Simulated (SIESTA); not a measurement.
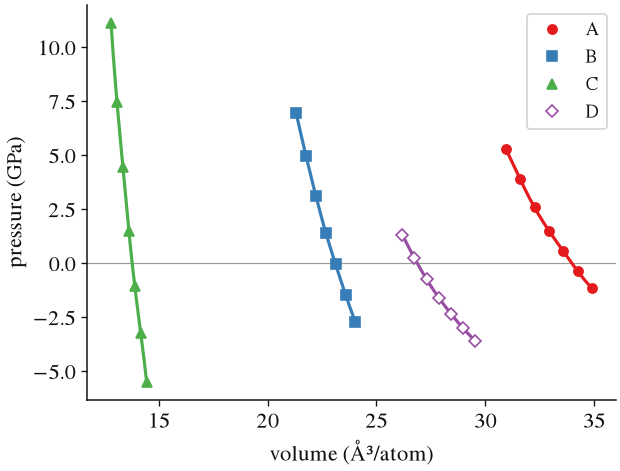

The plot gives the computed pressure against volume, with one curve for each compound, for AlAs, BAs, CdTe and CuI (all in space group F-43m (No. 216)). The labels are replaced by letters.

Computed with SIESTA 5.4.2: DFT in numerical atomic orbitals with pseudopotentials, no spin polarisation; energies at scaled volumes of the given cell, shape and fractions fixed, counted from the fit's minimum, third-order Birch-Murnaghan fit. Level: PBEsol.

| setting | value |
| --- | --- |
| occupations | Fermi–Dirac |
| smearing width | 0.05 eV |
| potentials | PseudoDojo 0.4 standard, converted to PSML, two zetas on semicore shells |

Which letter stands for which compound?

A: CdTe; B: AlAs; C: BAs; D: CuI.

Limits of the calculation: mulliken charges of long orbitals; short basis over semicore shells (CuI).

Timing: 4 timed runs behind this (PBEsol equation of state; inputs of 2 atoms) took 2.6 to 4.9 min of wall time each, on one thread of various AMD EPYC and Arm Neoverse processors. The hosts were shared with other jobs, which can slow a run.
